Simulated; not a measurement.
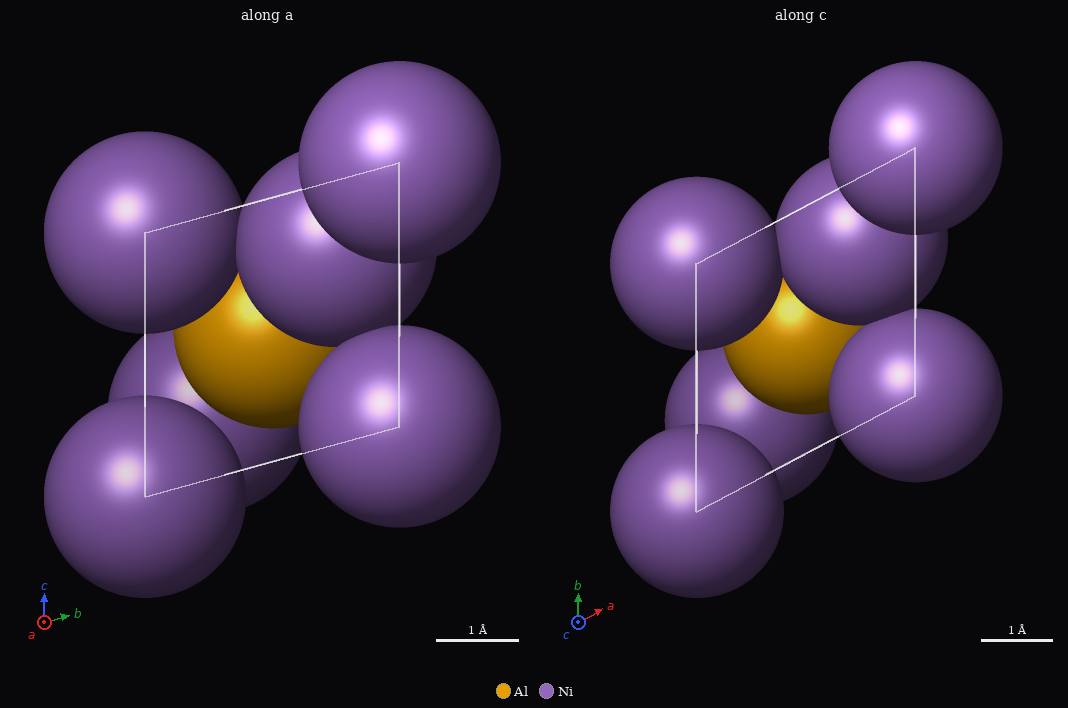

We look at a space-filling model of the crystal along the a axis and along the c axis. The simulation cell is outlined; an atom on or near a face, edge or corner is repeated at each equivalent position.

Here is the input:
```yaml
crystal:
  lattice:
    - [0.0, 2.5745352306, 3.022280488]
    - [2.5745352306, 0.0, 3.022280488]
    - [2.5745352306, 2.5745352306, 0.0]
  atoms:
    - { symbol: Al, position: [0.5, 0.5, 0.5] }
    - { symbol: Ni, position: [0.25, 0.25, 0.25] }
    - { symbol: Ni, position: [0.0, 0.0, 0.0] }
    - { symbol: Ni, position: [0.75, 0.75, 0.75] }
basis:
  ecutwfc: 420
kpoints:
  mp_grid: { grid: [14, 14, 14] }
hamiltonian:
  xc: pbesol
scf:
  occupations: { method: gaussian, width: 0.15 }
output:
  forces: true
  stress: true
  eigenvalues: true
  write_density: true
  write_potential: true
  elf: true
  volumetric_format: npy
```
Run as:
```sh
dft run input.yaml --threads 2 --pin off --max-ram 5120MiB --backend cpu --events-out ev --progress --plain --runs-dir out
```

Theory: DFT PBEsol, scalar-relativistic, plane waves, PAW. Numerical settings: cutoff 420 eV, k-points on a 14×14×14 grid, Gaussian smearing of 0.15 eV, no spin polarisation (a spin-restricted run, not always the ground state).

How large a gap does the method give, if there is one?

No gap: in this calculation bands cross the Fermi level.

How far is the cell from zero pressure?

The computed pressure is 22.2 GPa (compressed: it would expand). The stress isn't hydrostatic: its largest component is 24.6 GPa in size.

It goes back to a structure listed in the Materials Project. The cell was then strained or its atoms displaced on purpose. It went into a calculation with the program.

At this level of theory the run's own cell isn't at rest (compressed, at 22 GPa), so its distances can differ from those at equilibrium, the more so the softer the solid.

The PBEsol single point behind this (4 atoms in its input) took 13 s on 2 threads of Intel Xeon Platinum 8488C (Sapphire Rapids), with a peak memory of 0.57 GiB. The host was shared, and the program was a development build.
